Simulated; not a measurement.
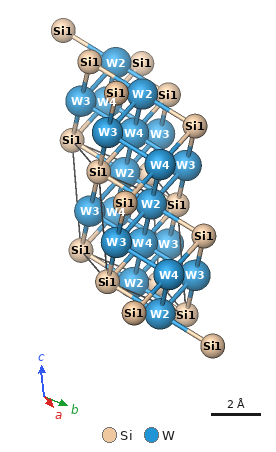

This is the input geometry for a relaxation of solid SiW3 (set up in Im-3m). The picture is a ball-and-stick view of the cell of the calculation, repeated 2 × 1 × 2 with one cell outlined, seen slightly off an axis.

The calculation used DFT PBEsol, scalar-relativistic, plane waves, PAW.

The input:
```yaml
crystal:
  lattice:
    - [-2.606175, 2.606175, 2.606175]
    - [2.606175, -2.606175, 2.606175]
    - [2.606175, 2.606175, -2.606175]
  atoms:
    - { symbol: Si, position: [0.0, 0.0, 0.0] }
    - { symbol: W, position: [0.5, 0.5, 0.0] }
    - { symbol: W, position: [0.5, 0.0, 0.5] }
    - { symbol: W, position: [0.0, 0.5, 0.5] }
basis:
  ecutwfc: 420
kpoints:
  mp_grid: { grid: [12, 12, 12] }
hamiltonian:
  xc: pbesol
scf:
  occupations: { method: gaussian, width: 0.1 }
output:
  forces: true
  stress: true
  eigenvalues: true
relax:
  adjacent_minimum: "off"
  f_tol: 0.005
  max_steps: 80
  cell: { stress_tol: 0.05 }
```

Command:
```bash
dft run input.yaml --threads 2 --pin off --max-ram 5120MiB --backend cpu --events-out ev --progress --plain --runs-dir out
```

Q: What does the optimiser find from here?

A: The atoms keep their places relative to the cell (all moves are under 0.005 Å). Cell: a = b = c 4.514 → 4.464 Å (−1.1 %). Volume −3.3 %. Some distances before and after: Si1–W2 2.606 → 2.577 Å, W2–W3 2.606 → 2.577 Å. The space group stays Im-3m (No. 229). After 2 accepted moves (4 points after the start) the energy has fallen by 12.0 meV per atom. All forces vanish by symmetry, so only the cell relaxes. The pressure goes from −6.40 to 0.02 GPa. The line search rejected the trial step at point 1 of the run, counted from 0. At 1 point the geometry stayed and the basis and grid were re-selected for the new cell (energy shift of 0.2 meV per atom at most each time). Cost: 42 s on 2 threads of Intel(R) Xeon(R) Processor @ 2.50GHz (Skylake/Cascade Lake), with other jobs on the host, peak memory 0.46 GiB.

After the run, drawn alike:

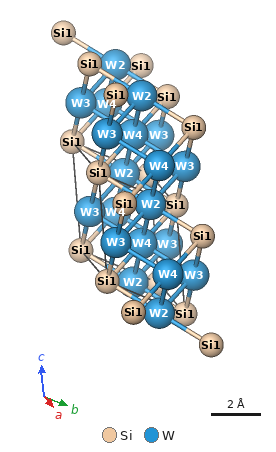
